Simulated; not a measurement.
**Geometry relaxation, with input and output: Al₁₇As₁₆ (charge +1) (part 2 of 2)**

Al₁₇As₁₆ (defect cell, 33 atoms in the cell, total charge +1); DFT PBE, scalar-relativistic, plane waves, PAW, no spin polarisation; cutoff 420 eV, 2×2×2 k-mesh, Gaussian smearing of 0.01 eV. The structure derives from a Materials Project entry. It belongs to a series of runs on one base structure; here: Al interstitial, charge +1, atoms relaxed at the host's cell.

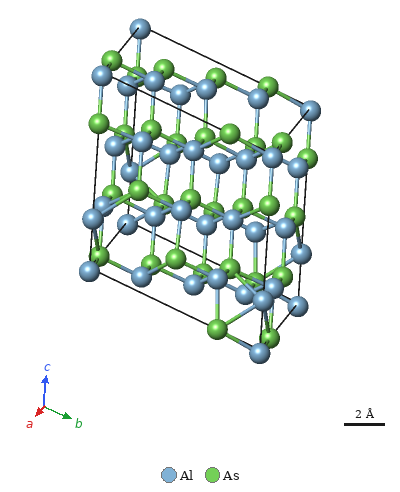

Figure 1. The geometry at step 2 of the log (ball-and-stick view of the cell of the calculation, seen slightly off an axis).

Output, continued:
```
  k-point 1: bands = ["-28.3253", "-28.3253", "-28.3253", "-28.3247", "-28.3247", "-28.3247", "-28.3239", "-28.3236", "-28.3236", "-28.3236", "-28.3235", "-28.3234", "-28.3145", "-28.3145", "-28.3145", "-28.3140", "-28.3140", "-28.3140", "-28.2948", "-28.2946", "-28.2946", "-28.2946", "-28.2945", "-28.2945", "-28.2895", "-28.2895", "-28.2893", "-28.2893", "-28.2893", "-28.2890", "-28.1455", "-28.1455", "-28.1455", "-28.1455", "-28.1344", "-28.1344", "-28.1344", "-28.1344", "-28.1344", "-28.1344",
      "-28.1344", "-28.1344", "-28.1233", "-28.1233", "-28.1233", "-28.1233", "-28.1233", "-28.1233", "-28.1233", "-28.1233", "-28.1160", "-28.1160", "-28.1160", "-28.1156", "-28.1155", "-28.1155", "-28.1155", "-28.1155", "-28.1154", "-28.1150", "-28.1150", "-28.1150", "-28.1130", "-28.1129", "-28.1128", "-28.1128", "-28.1127", "-28.1126", "-28.1069", "-28.1067", "-28.1066", "-28.1066", "-28.1065", "-28.1064", "-28.1039", "-28.1038", "-28.1037", "-28.1037", "-28.1036", "-28.1034",
      "-5.3891", "-4.7727", "-4.6404", "-4.6404", "-4.5733", "-4.2396", "-4.2163", "-4.2154", "-4.2154", "-4.0628", "-3.8505", "-3.8190", "-3.8190", "-3.7802", "-3.6494", "-3.6124", "0.1787", "0.8716", "0.8716", "1.0078", "1.1534", "1.1534", "1.1984", "1.2802", "1.2802", "1.3235", "1.5017", "2.1696", "2.4593", "2.4696", "2.4696", "2.7630", "2.8478", "2.8478", "2.9954", "3.4343", "3.5075", "3.5075", "3.7864", "4.0476",
      "4.1209", "4.1209", "4.1402", "4.2769", "4.3209", "4.3279", "4.3279", "4.3773", "4.3773", "4.3842", "4.3869", "4.4431", "4.4431", "4.7422", "5.1027", "5.1885", "5.2124", "5.2124", "5.3092", "5.3436", "5.3436", "5.3941", "5.6650", "5.6650", "6.9516", "8.1712", "8.6170", "8.6170", "8.6218", "8.7102", "8.7310", "9.0621", "9.1551", "9.3305", "9.3421", "9.3421", "9.4893", "9.4893", "9.6669", "9.7065",
      "9.7496", "9.7496", "9.8466", "9.8482", "9.9283", "10.2458", "10.2527", "10.2527", "10.3770", "10.4629", "10.4629", "10.6986", "10.8768", "10.8768", "11.1753", "11.1922", "11.2055", "11.2055"]
--- Relaxed structure (3 steps of the walk, 3 accepted, 0 SCFs on fresh bases) ---
  F+E_penalty+E_count = -86856.01258997 eV   max|allowed force component| = 1.989e-2 eV/Å
  atoms:
    - { symbol: Al, position: [0.7473622178511323, 0.7473622178511323, 0.4981591191097867] }
    - { symbol: Al, position: [0.5007969012586543, -1.0842021724855044e-19, 0.5026377821488676] }
    - { symbol: Al, position: [0.4992030987413457, 0.7518408808902134, 0.7492030987413456] }
    - { symbol: Al, position: [0.26840907234930855, 0.26840907234930855, 0.5184090723493084] }
    - { symbol: Al, position: [0.25263778214886756, 0.0, 0.7507969012586543] }
    - { symbol: Al, position: [0.24815911910978666, 0.7473622178511324, -0.002637782148867701] }
    - { symbol: Al, position: [0.0, 0.5007969012586543, 0.5026377821488676] }
    - { symbol: Al, position: [0.0, 0.25263778214886756, 0.7507969012586543] }
    - { symbol: Al, position: [0.0, 0.0, -0.018409072349308508] }
    - { symbol: Al, position: [0.0, 0.7315909276506913, 0.24999999999999994] }
    - { symbol: Al, position: [0.7518408808902134, 0.4992030987413457, 0.7492030987413456] }
    - { symbol: Al, position: [0.7473622178511324, 0.24815911910978666, -0.002637782148867701] }
    - { symbol: Al, position: [0.7315909276506913, 0.0, 0.24999999999999994] }
    - { symbol: Al, position: [0.4992030987413457, 0.4992030987413457, 0.0018408808902133501] }
    - { symbol: Al, position: [0.5007969012586543, 0.2526377821488677, 0.24999999999999997] }
    - { symbol: Al, position: [0.2526377821488677, 0.5007969012586543, 0.24999999999999997] }
    - { symbol: As, position: [0.0, 0.0, 0.7375468216351835] }
    - { symbol: As, position: [0.7499999999999999, 0.25, 0.7499999999999999] }
    - { symbol: As, position: [0.7495867759214567, 0.0, -0.0004132240785433283] }
    - { symbol: As, position: [0.5124531783648165, 0.5124531783648165, 0.7624531783648165] }
    - { symbol: As, position: [0.49999999999999994, 0.24999999999999994, 0.0] }
    - { symbol: As, position: [0.4875468216351835, 0.0, 0.25] }
    - { symbol: As, position: [0.25, 0.7499999999999999, 0.7499999999999999] }
    - { symbol: As, position: [0.24999999999999994, 0.49999999999999994, 0.0] }
    - { symbol: As, position: [0.2504132240785434, 0.2504132240785434, 0.25] }
    - { symbol: As, position: [0.2504132240785433, 0.0, 0.5004132240785433] }
    - { symbol: As, position: [0.0, 0.7495867759214567, -0.0004132240785433283] }
    - { symbol: As, position: [0.0, 0.4875468216351835, 0.25] }
    - { symbol: As, position: [0.0, 0.2504132240785433, 0.5004132240785433] }
    - { symbol: As, position: [0.7495867759214567, 0.7495867759214567, 0.25] }
    - { symbol: As, position: [0.7499999999999999, 0.5, 0.5] }
    - { symbol: As, position: [0.5, 0.7499999999999999, 0.5] }
    - { symbol: Al, position: [0.0, 0.0, 0.25] }
```

Trajectory as extended XYZ (Å, eV, eV/Å), 3 frames, from step=1 to step=3:
```
33
Lattice="-5.7279 5.7279 -5.7279 -5.7279 -5.7279 5.7279 5.7279 5.7279 5.7279" Properties=species:S:1:pos:R:3:forces:R:3 step=1 energy=-86855.99132
Al   -5.6978    2.8485    2.8485   -0.0676   0.0974   0.0974
Al    0.0155    5.7580    0.0155   -0.0974  -0.0676  -0.0974
Al   -2.8794    2.8339    5.7434    0.0974   0.0676  -0.0974
Al   -0.0942    2.9582    2.9582   -0.1101   0.1101   0.1101
Al    2.8485    5.7580    2.8485    0.0974  -0.0676   0.0974
Al   -5.7124   -2.8794    2.8339   -0.0974   0.0974   0.0676
Al    0.0155    0.0155    5.7580   -0.0974  -0.0974  -0.0676
Al    2.8485    2.8485    5.7580    0.0974   0.0974  -0.0676
Al   -0.0942   -0.0942   -0.0942   -0.1101  -0.1101  -0.1101
Al   -2.7698   -2.7698    5.6337    0.1101   0.1101  -0.1101
Al   -2.8794    5.7434    2.8339    0.0974  -0.0974   0.0676
Al   -5.7124    2.8339   -2.8794   -0.0974   0.0676   0.0974
Al   -2.7698    5.6337   -2.7698    0.1101  -0.1101   0.1101
Al   -5.6978    0.0155    0.0155   -0.0676  -0.0974  -0.0974
Al   -2.8940    2.8485    0.0155    0.0676   0.0974  -0.0974
Al   -2.8940    0.0155    2.8485    0.0676  -0.0974   0.0974
As    4.2284    4.2284    4.2284    0.0121   0.0121   0.0121
As   -1.4320    7.1599    1.4320    0.0000   0.0000   0.0000
As   -4.2959    4.2727   -4.2959    0.0000   0.1399   0.0000
As   -1.4996    4.3635    4.3635    0.0121  -0.0121  -0.0121
As   -4.2959    1.4320   -1.4320    0.0000   0.0000   0.0000
As   -1.3644    4.2284   -1.3644   -0.0121   0.0121  -0.0121
As   -1.4320    1.4320    7.1599    0.0000   0.0000   0.0000
As   -4.2959   -1.4320    1.4320    0.0000   0.0000   0.0000
As   -1.4552    1.4320    1.4320    0.1399   0.0000   0.0000
As    1.4320    4.3192    1.4320    0.0000  -0.1399   0.0000
As   -4.2959   -4.2959    4.2727    0.0000   0.0000   0.1399
As   -1.3644   -1.3644    4.2284   -0.0121  -0.0121   0.0121
As    1.4320    1.4320    4.3192    0.0000   0.0000  -0.1399
As   -7.1366    1.4320    1.4320   -0.1399   0.0000   0.0000
As   -4.2959    4.2959    1.4320    0.0000   0.0000   0.0000
As   -4.2959    1.4320    4.2959    0.0000   0.0000   0.0000
Al    1.4320    1.4320    1.4320    0.0000   0.0000   0.0000
33
Lattice="-5.7279 5.7279 -5.7279 -5.7279 -5.7279 5.7279 5.7279 5.7279 5.7279" Properties=species:S:1:pos:R:3:forces:R:3 step=2 energy=-86856.01259
Al   -5.7082    2.8534    2.8534    0.0187  -0.0199  -0.0199
Al    0.0105    5.7476    0.0105    0.0199   0.0187   0.0199
Al   -2.8745    2.8443    5.7385   -0.0199  -0.0187   0.0199
Al   -0.1054    2.9694    2.9694    0.0182  -0.0182  -0.0182
Al    2.8534    5.7476    2.8534   -0.0199   0.0187  -0.0199
Al   -5.7174   -2.8745    2.8443    0.0199  -0.0199  -0.0187
Al    0.0105    0.0105    5.7476    0.0199   0.0199   0.0187
Al    2.8534    2.8534    5.7476   -0.0199  -0.0199   0.0187
Al   -0.1054   -0.1054   -0.1054    0.0182   0.0182   0.0182
Al   -2.7585   -2.7585    5.6225   -0.0182  -0.0182   0.0182
Al   -2.8745    5.7385    2.8443   -0.0199   0.0199  -0.0187
Al   -5.7174    2.8443   -2.8745    0.0199  -0.0187  -0.0199
Al   -2.7585    5.6225   -2.7585   -0.0182   0.0182  -0.0182
Al   -5.7082    0.0105    0.0105    0.0187   0.0199   0.0199
Al   -2.8836    2.8534    0.0105   -0.0187  -0.0199   0.0199
Al   -2.8836    0.0105    2.8534   -0.0187   0.0199  -0.0199
As    4.2246    4.2246    4.2246    0.0058   0.0058   0.0058
As   -1.4320    7.1599    1.4320    0.0000   0.0000   0.0000
As   -4.2959    4.2912   -4.2959    0.0000   0.0023   0.0000
As   -1.5033    4.3673    4.3673    0.0058  -0.0058  -0.0058
As   -4.2959    1.4320   -1.4320    0.0000   0.0000   0.0000
As   -1.3606    4.2246   -1.3606   -0.0058   0.0058  -0.0058
As   -1.4320    1.4320    7.1599    0.0000   0.0000   0.0000
As   -4.2959   -1.4320    1.4320    0.0000   0.0000   0.0000
As   -1.4367    1.4320    1.4320    0.0023   0.0000   0.0000
As    1.4320    4.3007    1.4320    0.0000  -0.0023   0.0000
As   -4.2959   -4.2959    4.2912    0.0000   0.0000   0.0023
As   -1.3606   -1.3606    4.2246   -0.0058  -0.0058   0.0058
As    1.4320    1.4320    4.3007    0.0000   0.0000  -0.0023
As   -7.1552    1.4320    1.4320   -0.0023   0.0000   0.0000
As   -4.2959    4.2959    1.4320    0.0000   0.0000   0.0000
As   -4.2959    1.4320    4.2959    0.0000   0.0000   0.0000
Al    1.4320    1.4320    1.4320    0.0000   0.0000   0.0000
33
Lattice="-5.7279 5.7279 -5.7279 -5.7279 -5.7279 5.7279 5.7279 5.7279 5.7279" Properties=species:S:1:pos:R:3:forces:R:3 step=3 energy=-86856.01259
Al   -5.7082    2.8534    2.8534    0.0187  -0.0199  -0.0199
Al    0.0105    5.7476    0.0105    0.0199   0.0187   0.0199
Al   -2.8745    2.8443    5.7385   -0.0199  -0.0187   0.0199
Al   -0.1054    2.9694    2.9694    0.0182  -0.0182  -0.0182
Al    2.8534    5.7476    2.8534   -0.0199   0.0187  -0.0199
Al   -5.7174   -2.8745    2.8443    0.0199  -0.0199  -0.0187
Al    0.0105    0.0105    5.7476    0.0199   0.0199   0.0187
Al    2.8534    2.8534    5.7476   -0.0199  -0.0199   0.0187
Al   -0.1054   -0.1054   -0.1054    0.0182   0.0182   0.0182
Al   -2.7585   -2.7585    5.6225   -0.0182  -0.0182   0.0182
Al   -2.8745    5.7385    2.8443   -0.0199   0.0199  -0.0187
Al   -5.7174    2.8443   -2.8745    0.0199  -0.0187  -0.0199
Al   -2.7585    5.6225   -2.7585   -0.0182   0.0182  -0.0182
Al   -5.7082    0.0105    0.0105    0.0187   0.0199   0.0199
Al   -2.8836    2.8534    0.0105   -0.0187  -0.0199   0.0199
Al   -2.8836    0.0105    2.8534   -0.0187   0.0199  -0.0199
As    4.2246    4.2246    4.2246    0.0057   0.0057   0.0057
As   -1.4320    7.1599    1.4320    0.0000   0.0000   0.0000
As   -4.2959    4.2912   -4.2959    0.0000   0.0023   0.0000
As   -1.5033    4.3673    4.3673    0.0057  -0.0057  -0.0057
As   -4.2959    1.4320   -1.4320    0.0000   0.0000   0.0000
As   -1.3606    4.2246   -1.3606   -0.0057   0.0057  -0.0057
As   -1.4320    1.4320    7.1599    0.0000   0.0000   0.0000
As   -4.2959   -1.4320    1.4320    0.0000   0.0000   0.0000
As   -1.4367    1.4320    1.4320    0.0023   0.0000   0.0000
As    1.4320    4.3007    1.4320    0.0000  -0.0023   0.0000
As   -4.2959   -4.2959    4.2912    0.0000   0.0000   0.0023
As   -1.3606   -1.3606    4.2246   -0.0057  -0.0057   0.0057
As    1.4320    1.4320    4.3007    0.0000   0.0000  -0.0023
As   -7.1552    1.4320    1.4320   -0.0023   0.0000   0.0000
As   -4.2959    4.2959    1.4320    0.0000   0.0000   0.0000
As   -4.2959    1.4320    4.2959    0.0000   0.0000   0.0000
Al    1.4320    1.4320    1.4320    0.0000   0.0000   0.0000
```

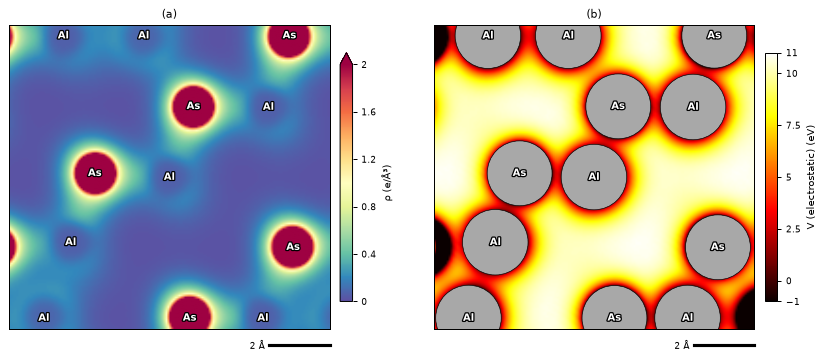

Figure 2. (a) valence pseudo-density; (b) electrostatic potential energy of an electron on the (101̄) plane of the calculation cell. Grey discs, where drawn, cover atomic cores. Al–As (2.42 Å): the density is about 0.5 e/Å³ at the midpoint. Al–As (2.48 Å): the density is about 0.46 e/Å³ at the midpoint. Al–As (2.55 Å): ρ at the midpoint is about 0.41 e/Å³. Away from the nuclei the density in this plane falls to 0.02 e/Å³ at its lowest. Outside the cores the potential energy rises away from the atoms and is highest about 2.4 Å from the nearest atoms; outside the discs it spans about 11 eV, and its zero is arbitrary. In a PAW calculation such maps are meaningful between the atoms, not at the nuclei.

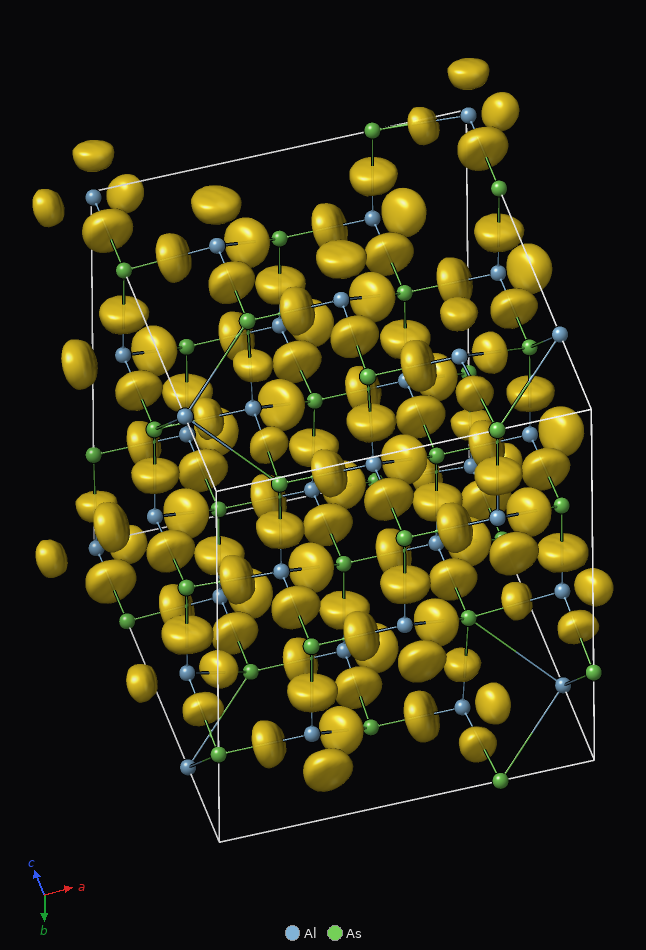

Figure 3. Isosurface of the ELF at 0.8 (yellow), seen at an oblique angle. Core shells and regions of very low density are left out. Sticks mark near contacts. The outline is the calculation cell. The ELF exceeds this value in 64 regions between bonded Al–As atoms (shared pairs), counted in one cell of 33 atoms.  Values along some short contacts: Al–As (2.42 Å): the ELF peaks at about 0.95 between the atoms (a covalent bond). Al–As (2.47 Å): the ELF peaks at about 0.90 between the atoms, which marks localised, shared-pair bonding.

This output came from the following input.

The input:
```yaml
crystal:
  lattice:
    - [-5.7279123196, 5.7279123196, -5.7279123196]
    - [-5.7279123196, -5.7279123196, 5.7279123196]
    - [5.7279123196, 5.7279123196, 5.7279123196]
  atoms:
    - { symbol: Al, position: [0.7460229885, 0.7460229885, 0.4972952447] }
    - { symbol: Al, position: [0.5012722562, 0.0, 0.5039770115] }
    - { symbol: Al, position: [0.4987277438, 0.7527047553, 0.7487277438] }
    - { symbol: Al, position: [0.2664452836, 0.2664452836, 0.5164452836] }
    - { symbol: Al, position: [0.2539770115, 0.0, 0.7512722562] }
    - { symbol: Al, position: [0.2472952447, 0.7460229885, -0.0039770115] }
    - { symbol: Al, position: [0.0, 0.5012722562, 0.5039770115] }
    - { symbol: Al, position: [0.0, 0.2539770115, 0.7512722562] }
    - { symbol: Al, position: [0.0, 0.0, -0.0164452836] }
    - { symbol: Al, position: [0.0, 0.7335547164, 0.25] }
    - { symbol: Al, position: [0.7527047553, 0.4987277438, 0.7487277438] }
    - { symbol: Al, position: [0.7460229885, 0.2472952447, -0.0039770115] }
    - { symbol: Al, position: [0.7335547164, 0.0, 0.25] }
    - { symbol: Al, position: [0.4987277438, 0.4987277438, 0.0027047553] }
    - { symbol: Al, position: [0.5012722562, 0.2539770115, 0.25] }
    - { symbol: Al, position: [0.2539770115, 0.5012722562, 0.25] }
    - { symbol: As, position: [0.0, 0.0, 0.738201944] }
    - { symbol: As, position: [0.75, 0.25, 0.75] }
    - { symbol: As, position: [0.7479689341, 0.0, -0.0020310659] }
    - { symbol: As, position: [0.511798056, 0.511798056, 0.761798056] }
    - { symbol: As, position: [0.5, 0.25, 0.0] }
    - { symbol: As, position: [0.488201944, 0.0, 0.25] }
    - { symbol: As, position: [0.25, 0.75, 0.75] }
    - { symbol: As, position: [0.25, 0.5, 0.0] }
    - { symbol: As, position: [0.2520310659, 0.2520310659, 0.25] }
    - { symbol: As, position: [0.2520310659, 0.0, 0.5020310659] }
    - { symbol: As, position: [0.0, 0.7479689341, -0.0020310659] }
    - { symbol: As, position: [0.0, 0.488201944, 0.25] }
    - { symbol: As, position: [0.0, 0.2520310659, 0.5020310659] }
    - { symbol: As, position: [0.7479689341, 0.7479689341, 0.25] }
    - { symbol: As, position: [0.75, 0.5, 0.5] }
    - { symbol: As, position: [0.5, 0.75, 0.5] }
    - { symbol: Al, position: [0.0, 0.0, 0.25] }
  host:
    lattice:
      - [0.0, 2.8639561598, 2.8639561598]
      - [2.8639561598, 0.0, 2.8639561598]
      - [2.8639561598, 2.8639561598, 0.0]
    atoms:
      - { symbol: Al, position: [0.0, 0.0, 0.0] }
      - { symbol: As, position: [0.75, 0.75, 0.75] }
total_charge: 1
basis:
  ecutwfc: 420
  xc_grid: 2
kpoints:
  mp_grid: { grid: [2, 2, 2], shift: [0.5, 0.5, 0.5] }
hamiltonian:
  xc: pbe
scf:
  occupations: { method: gaussian, width: 0.01 }
output:
  forces: true
  stress: false
  eigenvalues: true
  charged_corrections:
    defect_position: [0.0, 0.0, 0.25]
    epsilon: [[11.5641, 0.0, 0.0], [0.0, 11.5641, 0.0], [0.0, 0.0, 11.5641]]
  write_density: true
  write_potential: true
  elf: true
  volumetric_format: npy
relax:
  adjacent_minimum: "off"
  f_tol: 0.025
  max_steps: 45
```

Command:
```bash
dft run input.yaml --threads 4 --pin off --max-ram 10240MiB --backend cpu --events-out ev --progress --plain --runs-dir out
```

Summary:

| quantity | value |
| --- | --- |
| outcome | converged |
| electrons treated | 290 |
| free energy | −86856.0126 eV |
| Fermi energy | 7.561 eV |
| gap on the k-point mesh | 1.22 eV |
| final volume | 751.71 Å³ |
| largest force (length of the vector) at the end | 0.034 eV/Å |
| hardware | 4 threads of Arm Neoverse N1, 24 GiB of memory available, shared host |
| wall time | 67 s (CPU time 4.4 min) |
| peak memory | 1.6 GiB |

Remarks:

The cell is charged and computed with a neutralising background, so its energy and pressure depend on the cell and aren't those of a real crystal.
